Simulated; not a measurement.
Read the following structure.

```
Mg Te
1.0
     4.34072    0.00000    0.00000
    -2.17036    3.75918    0.00000
     0.00000    0.00000    6.86211
Mg Te
2 2
Direct
  0.00000 0.00000 0.50000
  0.00000 0.00000 0.00000
  0.33333 0.66667 0.25000
  0.66667 0.33333 0.75000
```

Question: Say what kind of structure these coordinates give.

Answer: Composition: MgTe. It belongs to space group P6_3/mmc (No. 194) and has a primitive hexagonal lattice. In terms of structure types, this is nickel arsenide (NiAs) type. Counting shared atoms by their share gives 2 Mg, 2 Te, or 4 atoms. The Mg atoms are each bonded to six Te in an octahedral arrangement at 3.04 Å. Each Te atom is coordinated by six Mg in a distorted trigonal prismatic arrangement at 3.04 Å. The bonds build a three-dimensional framework.

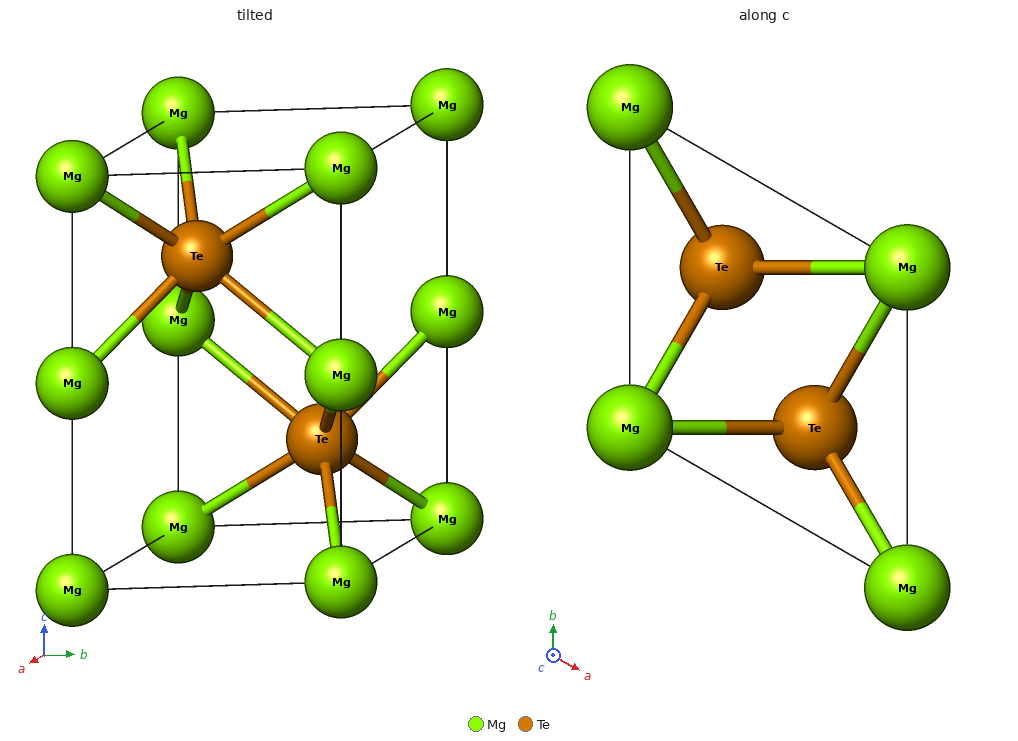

The crystal in a ball-and-stick representation, seen slightly off an axis and along the c axis. The wireframe shows the conventional unit cell.

Origin of the cell: a structure listed in the Materials Project. The cell was then strained or its atoms displaced on purpose. It went into a calculation with the program.

Run time: the PBE single point behind this (4 atoms in its input) took 3.4 s (wall time) on one thread (processor not recorded). Command: `dft run input.yaml --threads 1 --pin off --max-ram 1228MiB --backend cpu --events-out ev --progress --plain --runs-dir out`. The program was a development build.
